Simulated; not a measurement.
# Run report: WTe₂, band-structure calculation (part 1 of 2)

- system: WTe₂ (Pmn2₁, 12 atoms in the cell)
- method: DFT PBE, scalar-relativistic, plane waves, PAW, no spin polarisation

The structure comes from a database or a generator, so it may or may not be a known phase. Figures and captions count atoms from 1; the log counts them from 0 in places.

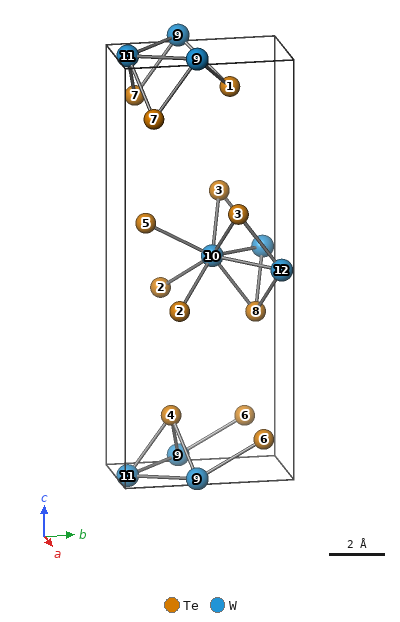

Fig. 1: The structure (ball-and-stick view of the cell of the calculation, seen slightly off an axis; atoms are numbered from 1 in the order of the input). An atom can appear more than once, as a periodic image.

Key numbers

```json
{"quantity": "outcome", "value": "converged"}
{"quantity": "space group (tolerance 0.01 Å)", "value": "Pmn2₁ (31)"}
{"quantity": "electrons treated", "value": "184"}
{"quantity": "free energy", "value": "−97380.1211 eV"}
{"quantity": "Fermi energy", "value": "10.457 eV"}
{"quantity": "gap on the k-point mesh", "value": "none (metallic)"}
{"quantity": "pressure", "value": "0.00 GPa"}
{"quantity": "largest force (length of the vector)", "value": "0.002 eV/Å"}
{"quantity": "hardware", "value": "4 threads of Arm Neoverse V1, 24 GiB of memory available, shared host"}
{"quantity": "wall time", "value": "7.2 min (CPU time 29 min)"}
{"quantity": "peak memory", "value": "3.9 GiB"}
```

Notes

Spin–orbit coupling is left out, which matters for W.

The input
```yaml
crystal:
  lattice:
    - [3.5026265355, 0.0, 0.0]
    - [0.0, 6.3207103206, 0.0]
    - [0.0, 0.0, 15.9452306029]
  atoms:
    - { symbol: Te, position: [0.5, 0.6772295426, 0.9149545555] }
    - { symbol: Te, position: [0.0, 0.3227704574, 0.4149545555] }
    - { symbol: Te, position: [0.0, 0.6713136993, 0.6388234697] }
    - { symbol: Te, position: [0.5, 0.3286863007, 0.1388234697] }
    - { symbol: Te, position: [0.5, 0.1783547222, 0.5997791907] }
    - { symbol: Te, position: [0.0, 0.8216452778, 0.0997791907] }
    - { symbol: Te, position: [0.0, 0.1702247205, 0.875909126] }
    - { symbol: Te, position: [0.5, 0.8297752795, 0.375909126] }
    - { symbol: W, position: [0.0, 0.4271135736, 0.0140720622] }
    - { symbol: W, position: [0.5, 0.5728864264, 0.5140720622] }
    - { symbol: W, position: [0.5, 0.0717717716, 0.0006616259] }
    - { symbol: W, position: [0.0, 0.9282282284, 0.5006616259] }
basis:
  ecutwfc: 420
kpoints:
  mp_grid: { grid: [10, 6, 4] }
  band_path:
    path:
      - [[0.0, 0.0, 0.0], [0.5, 0.0, 0.0], [0.5, 0.5, 0.0], [0.0, 0.5, 0.0], [0.0, 0.0, 0.0], [0.0, 0.0, 0.5], [0.5, 0.0, 0.5], [0.5, 0.5, 0.5], [0.0, 0.5, 0.5], [0.0, 0.0, 0.5]]
      - [[0.5, 0.0, 0.0], [0.5, 0.0, 0.5]]
      - [[0.0, 0.5, 0.0], [0.0, 0.5, 0.5]]
      - [[0.5, 0.5, 0.0], [0.5, 0.5, 0.5]]
    npoints: 10
hamiltonian:
  xc: pbe
scf:
  occupations: { method: gaussian, width: 0.1 }
  n_extra_bands: 30
output:
  forces: true
  stress: true
  eigenvalues: true
  populations: true
  dos: { projected: true, de: 0.02, nscf_kmesh: { grid: [12, 8, 5] } }
  bader: false
  write_density: true
  write_potential: true
  elf: true
  volumetric_format: npy
```

Command:
```bash
dft run input.yaml --threads 4 --pin off --max-ram 8192MiB --backend cpu --events-out ev --progress --plain --runs-dir out
```

What the program printed
```
scf.n_extra_bands = 30 over 92 filled bands (N_el = 184.0): the run solves 122 bands
Engine: dft, aarch64-unknown-linux-gnu
Pseudopotentials: kind: paw
Pseudopotential: Te, paw, valence charge 16, recommended cutoff 420 eV (normal), Te.paw
Pseudopotential: W, paw, valence charge 14, recommended cutoff 420 eV (normal), W.paw
Functional definition: PBE
  parameter kappa = 0.804
  parameter beta = 0.06672455060314922
  exchange = pbe_x(kappa = kappa, mu = beta*pi^2/3)
  correlation = pbe_c(beta = beta)
Crystal: 12 atoms, lattice volume = 353.013 Å³
Basis set: ecut = 420 eV, 6863 PW (Γ), exchange–correlation on 48×90×216 points (8 copies of the dense FFT grid, shifted against one another)
Bands: 122, of which v1, the nominal top of the filled ones, is band 92 counted from 1 (91 counted from 0)
Symmetry: 4 space group operations
Space group: Pmn21 (ITA 31), of the structure as read, at distance tolerance 7.1e-5 Å
k-points: 72 of 240 (time reversal used)
Non-local potential: Te, projectors of the file, l = 0: 2, l = 1: 2, l = 2: 2, l = 3: 2
Non-local potential: W, projectors of the file, l = 0: 3, l = 1: 2, l = 2: 2, l = 3: 1
PAW form: soft (Blöchl's): semilocal exchange-correlation on the pseudo side does not see the compensation charge
PAW one-centre angular grid: Te, 590 points (default); XC on 64 Gauss nodes
PAW one-centre angular grid: W, 590 points (default); XC on 64 Gauss nodes
Initial density: superposition of atomic densities (neutral atoms: chi_scale 0, normalization atom), corrected by the library's trained network
Initial wavefunctions: pseudopotential atomic-orbital guess
Functional: x = pbe(κ = 0.804, μ = 0.2195149727645171), c = pbe(β = 0.06672455060314922)
SCF iter   1: F=—  HF=-97380.100076 eV  |F-HF|=—  |Δ(HF+E_count)|=         —  Δρ=3.94e-3  dr2=4.33e-2  ethr=1.77e-3  ⟨swp⟩=6.2  Hψ=39042  notcnv=0  defer=498
preconditioner: auto → LDOS  [metal: Δε(μ)=0.016 eV  Ē_g=8.857 eV  σ=0.100 eV  W_gap=0.09  n_scr=94 (ndim 8)  ℏωp=16.8 eV  f_vac=0.153  D(μ)=1.54/eV (n_scr^D=4)  β→1.0]
SCF iter   2: F=—  HF=-97380.143041 eV  |F-HF|=—  |Δ(HF+E_count)|=   4.30e-2  Δρ=3.24e-3  dr2=1.74e-1  ethr=2.36e-5  ⟨swp⟩=3.0  Hψ=19652  notcnv=0  defer=1385
SCF iter   3: F=—  HF=-97380.130981 eV  |F-HF|=—  |Δ(HF+E_count)|=   1.21e-2  Δρ=2.02e-3  dr2=7.74e-2  ethr=2.36e-5  ⟨swp⟩=2.0  Hψ=12466  notcnv=0  defer=1385
SCF iter   4: F=—  HF=-97380.121988 eV  |F-HF|=—  |Δ(HF+E_count)|=   8.99e-3  Δρ=6.03e-4  dr2=5.70e-3  ethr=2.36e-5  ⟨swp⟩=2.0  Hψ=9077  notcnv=0  defer=1385
SCF iter   5: F=—  HF=-97380.121195 eV  |F-HF|=—  |Δ(HF+E_count)|=   7.93e-4  Δρ=1.33e-4  dr2=2.68e-4  ethr=3.10e-6  ⟨swp⟩=2.0  Hψ=8980  notcnv=0  defer=1385
SCF iter   6: F=—  HF=-97380.121165 eV  |F-HF|=—  |Δ(HF+E_count)|=   3.01e-5  Δρ=2.90e-5  dr2=9.40e-6  ethr=1.45e-7  ⟨swp⟩=2.0  Hψ=9407  notcnv=0  defer=1385
SCF iter   7: F=—  HF=-97380.121108 eV  |F-HF|=—  |Δ(HF+E_count)|=   5.72e-5  Δρ=7.03e-6  dr2=2.41e-7  ethr=5.11e-9  ⟨swp⟩=2.9  Hψ=14241  notcnv=0  defer=1015
SCF iter   8: F=-97380.121108 eV  HF=-97380.121108 eV  |F-HF|=2.01e-8  |Δ(HF+E_count)|=   2.54e-7  Δρ=2.63e-6  dr2=3.36e-8  ethr=5.43e-11  ⟨swp⟩=17.4  Hψ=71118  notcnv=0
SCF 1 converged in 8 iterations: F = -97380.121108 eV  dr2 = 3.36e-8
  greatest PAW one-centre occupation: 1.000 electrons in one spin orbital (limit 2), on the W atom at site 11 (counted from 0), in its partial waves of l = 0
```

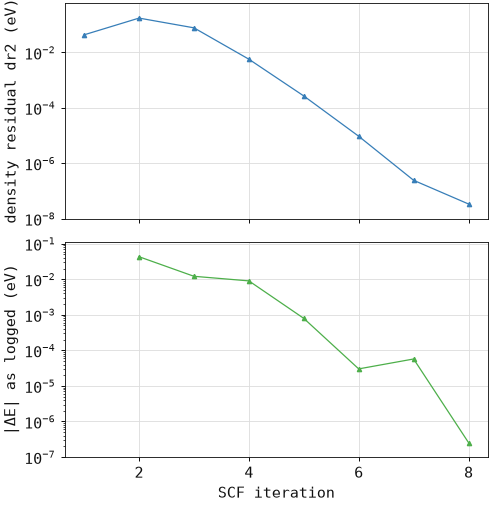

Fig. 2: Convergence of the self-consistent field: density residual dr2 and size of the energy change against the SCF iteration. The residual comes down, with one marked jump up, by a factor of about 4, at step 2.

```
NSCF: frozen V_eff on 124 k-points
NSCF: frozen V_eff on 105 k-points
SCF converged after 8 iterations
Free energy (F): -97380.121108 eV
Harris-Foulkes:  -97380.121108 eV  (|F-HF|=2.01e-8)
Internal energy: -97380.113369 eV  (E = F + TS)
E sigma→0 (E₀):  -97380.117238 eV
Entropy (-TS):   -0.007739 eV (-0.645 meV/atom)
Fermi energy:    10.456928 eV
--- Per-component energies (eV) ---
  E_band       = -2884.682665
  E_kinetic    = 3245.902819
  E_local      = -19877.050875  (includes V_loc(G=0)·N_el)
  E_nonlocal   = -2475.152582
  E_hartree    = 10777.127191
  E_xc         = -2060.759298
  E_vxc        = -1786.792994  (∫ρ·V_xc dr)
  E_paw        = -71552.597572  (= ΣΔE_a)
  E_vpaw       = -3545.843889  (= ΣTr[D̂ρ^β])
  E_aug_tail   = -0.001682  (compensation charges beyond the density's cutoff)
  E_ewald      = -15437.581369
  E_smearing   = -0.007739  (= −TS)
  E_closure    = 0.000000  (closes the sum)
  Σ components = -97380.121108   (vs F -97380.121108, Δ=0.00e0)
--- Forces (eV/Å), atoms counted from 1 ---
  atom   1  Te     0.00000000     0.00090016     0.00044879
  atom   2  Te    -0.00000000    -0.00090016     0.00044879
  atom   3  Te     0.00000000     0.00004201     0.00040524
  atom   4  Te    -0.00000000    -0.00004201     0.00040524
  atom   5  Te     0.00000000    -0.00011344    -0.00046156
  atom   6  Te    -0.00000000     0.00011344    -0.00046156
  atom   7  Te     0.00000000    -0.00085146    -0.00016478
  atom   8  Te    -0.00000000     0.00085146    -0.00016478
  atom   9  W      0.00000000     0.00133798     0.00131064
  atom  10  W     -0.00000000    -0.00133798     0.00131064
  atom  11  W     -0.00000000    -0.00134121    -0.00153677
  atom  12  W      0.00000000     0.00134121    -0.00153677
  max |Σ_I F_I| component: 3.12e-6 eV/Å
--- Stress (GPa, compression-positive) ---
        0.000888      -0.000000      -0.000000
       -0.000000       0.005847      -0.000000
       -0.000000      -0.000000      -0.001620
  P = ⅓ Tr σ = 0.0017 GPa (0.017 kbar)
--- Band table (eV; the first three rows and the last of 72) ---
  k-point 0: bands = ["-63.6722", "-63.6722", "-63.6374", "-63.6374", "-28.0627", "-28.0627", "-28.0506", "-28.0506", "-27.9759", "-27.9759", "-27.8708", "-27.8708", "-27.8650", "-27.8650", "-27.6627", "-27.6627", "-26.5483", "-26.5483", "-26.5426", "-26.5426", "-26.5320", "-26.5320", "-26.5293", "-26.5293", "-26.5100", "-26.5100", "-26.5035", "-26.5035", "-26.4891", "-26.4890", "-26.4796", "-26.4796", "-26.4787", "-26.4787", "-26.4697", "-26.4696", "-26.3531", "-26.3531", "-26.3525", "-26.3525", "-26.3376", "-26.3376", "-26.3361", "-26.3361", "-26.2861", "-26.2861", "-26.2775", "-26.2775", "-26.2374", "-26.2373", "-26.2340", "-26.2340", "-26.2334", "-26.2334", "-26.2247", "-26.2247", "-2.7153", "-2.6699", "-1.6166", "-1.5318", "-0.7380", "-0.7090", "-0.5201", "-0.4850", "4.3969", "4.4533", "4.6235", "4.9751", "5.5722", "5.6633", "6.2456", "6.2702", "7.3266", "7.6999", "7.8534", "7.8666", "7.9934", "7.9964", "8.0935", "8.4388", "8.7710", "8.8411", "8.9353", "9.2195", "9.3155", "9.6496", "9.8059", "9.8349", "10.1061", "10.1205", "10.4704", "10.4915", "11.4281", "11.5343", "11.6828", "11.7065", "11.8129", "12.2862", "12.4085", "12.7213", "12.8919", "12.9117", "13.6639", "13.8523", "13.8811", "13.9118", "13.9221", "13.9916", "14.5224", "14.6677", "14.8126", "15.0408", "15.8467", "15.9795", "16.7362", "16.7947", "16.9059", "16.9463", "17.2130", "17.2479", "17.3886", "17.9719"]
```
